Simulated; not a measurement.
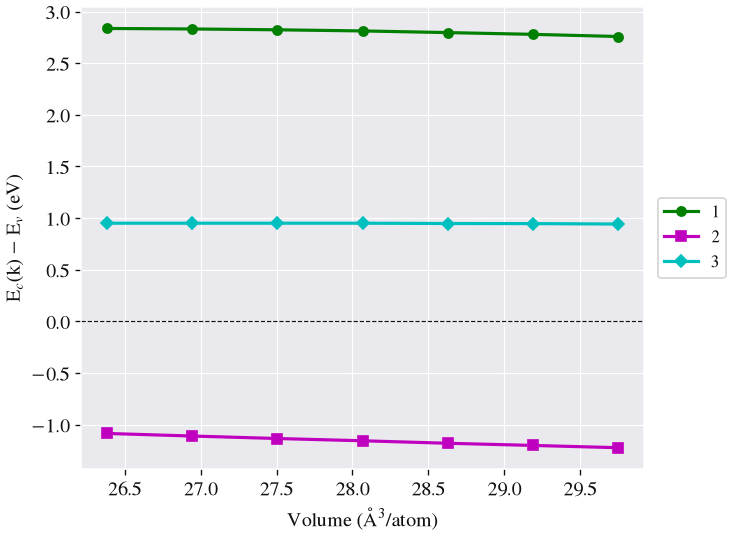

Lowest conduction level at each named k point, counted from the valence-band top at Γ. A negative value at Γ means that the s-like level, then filled, lies under the p-like triplet: the bands are inverted and there is no gap. The curves are numbered.

System: zincblende HgSe, space group F-43m, 2 atoms in the primitive cell. The cell is scaled uniformly. Computed with an electronic-structure code: LDA, built-in PAW, no spin polarisation, no spin-orbit coupling, 8×8×8 k mesh, 420 eV cutoff, Fermi-Dirac smearing of 0.05 eV.

**Which curve belongs to which k point: K, L and Γ?**

1 is K; 2 is Γ; 3 is L. Γ falls by 0.14 eV, L stays within 0.01 eV and K falls by 0.08 eV.

**Which of these conduction levels is lowest, and does that change?**

The lowest is the one at Γ, over the whole range.

Spin-orbit coupling is left out, which matters for Hg and Se. The PAW data sets were made with another functional. X is left out: the lowest level there has a kink along the series, as when two levels cross.

Run times: 7 timed runs behind this (inputs of 2 atoms) took 1.6 to 5 s of wall time each (median 1.8 s), on 1 to 2 threads of Arm Neoverse V2 or Intel Xeon at 2.3 GHz. The hosts were shared, and the program was a development build.
